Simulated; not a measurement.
Ti2Cd

Space group I4/mmm.

The calculation's input:

```
crystal:
  lattice:
    - [0.0, -2.865, 0.0]
    - [2.865, 0.0, 0.0]
    - [-1.4325, 1.4325, 6.71]
  atoms:
    - { symbol: Ti, position: [0.324, 0.324, 0.648] }
    - { symbol: Ti, position: [0.676, 0.676, 0.352] }
    - { symbol: Cd, position: [0.0, 0.0, 0.0] }
basis:
  ecutwfc: 420
  fft_grid_basis: typed
kpoints:
  mp_grid: { grid: [12, 12, 12] }
hamiltonian:
  xc: pbe
  pseudopotentials: { kind: paw }
scf:
  occupations: { method: gaussian, width: 0.05 }
output:
  forces: true
  stress: true
  eigenvalues: true
  bader: true
  write_density: true
  volumetric_format: npy
  elf: true
```

Run with:

```sh
dft run input.yaml --threads 1 --pin off --max-ram 2560MiB --backend cpu --events-out ev --progress --plain --runs-dir out
```

The picture shows the conventional cell (a = 2.87 Å, b = 2.87 Å, c = 13.42 Å, α = 90.00°, β = 90.00°, γ = 90.00°).

All numbers below come from an electronic-structure code, DFT PBE, scalar-relativistic, plane waves, PAW.

Q: How does the converged density differ from a superposition of free atoms?

A: Ti–Ti (2.84 Å): Δρ is +0.02 e/Å³ at the midpoint.
Cd–Cd (2.87 Å): Δρ is +0.010 e/Å³ at the midpoint.
Cd–Ti (3.11 Å): Δρ is +0.011 e/Å³ at the midpoint.
Over the whole cell, outside the masked cores, the largest gain, 0.08 e/Å³, lies 1.7 Å from a titanium nucleus, and the largest loss lies at the edge of the masked core of Cd.
In all about 0.19 e an atom is rearranged against the free atoms.

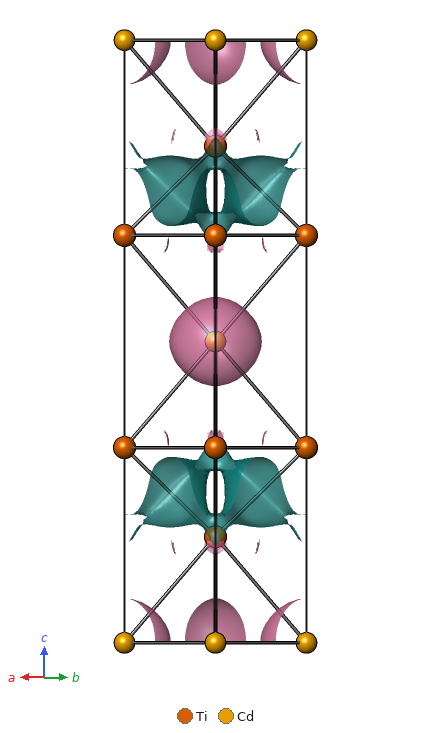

Computed deformation density: teal surfaces at +0.03 and pink ones at −0.03 e/Å³, in the conventional cell seen along [110] (the regions close to the nuclei are left out).

Cores are masked to 1.0 Å (Ti) and 0.9 Å (Cd).

Core electrons are frozen (PAW), so the fields are smoothed inside the atomic spheres.

Time and hardware: the run behind this (3 atoms in its input) took 50 s on one thread of Arm Neoverse N1, with a peak memory of 0.44 GiB. The host was shared, and the program was a development build.
